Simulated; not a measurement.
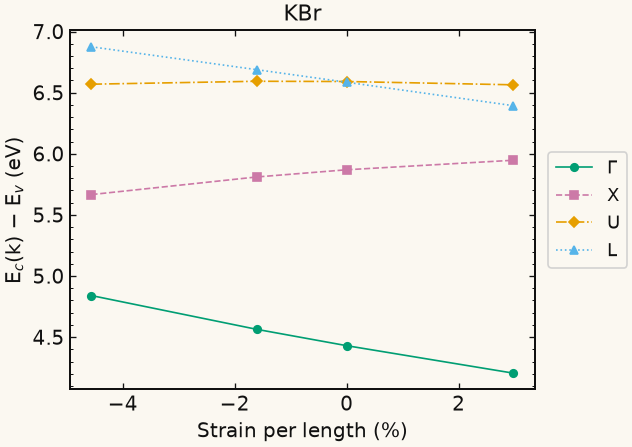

Lowest conduction level at each named k point, counted from the valence-band top at Γ. The names follow the standardised cell of this lattice; in reduced coordinates of the cell that was run, X is (0.5, 0, 0.5), U is (0.625, 0.25, 0.625) and L is (0.5, 0.5, 0.5).

System: rocksalt KBr, space group Fm-3m, 2 atoms in the primitive cell, relaxed with r2SCAN; unstrained, cubic a = 6.605 Å. All lengths are scaled by the strain listed; symmetry fixes the atoms. Points keep the names and reduced coordinates of the unstrained primitive cell. Computed with an electronic-structure code: PBE, built-in PAW set, no spin polarisation, no spin-orbit coupling, 6×6×6 k mesh, 420 eV cutoff, Fermi-Dirac smearing of 0.02 eV.

> How does each level move from −4.56 % to +2.98 %?

Γ falls by 0.64 eV, X rises by 0.28 eV, U stays within 0.03 eV and L falls by 0.49 eV.

> Which of these conduction levels is lowest, and does that change?

The lowest is the one at Γ, over the whole range, so among these points the gap stays direct.

> How fast do the levels move with strain?

Straight lines through the points have slopes of −84 at Γ, +37 at X, −1 at U and −64 at L (meV for each 1 % of strain).

The values:
| strain | Γ (eV) | X (eV) | U (eV) | L (eV) |
| --- | --- | --- | --- | --- |
| −4.56 % | 4.84 | 5.67 | 6.57 | 6.88 |
| −1.61 % | 4.56 | 5.81 | 6.59 | 6.69 |
| 0 % | 4.43 | 5.87 | 6.59 | 6.58 |
| +2.98 % | 4.21 | 5.95 | 6.56 | 6.39 |

Spin-orbit coupling is left out, which matters for Br. LDA, GGA and most meta-GGA functionals understate gaps.

Time and hardware: 4 timed runs behind this (PBE single point; inputs of 2 atoms) took 0.79 to 1.2 s of wall time each, on 4 threads of AMD EPYC (Zen 3) or Arm Neoverse N1. Launch command of the longest: `dft run input.yaml --threads 4 --pin off --max-ram 4608MiB --backend cpu --events-out ev --progress --plain --runs-dir out`. The hosts were shared with other jobs. The program was a development build.
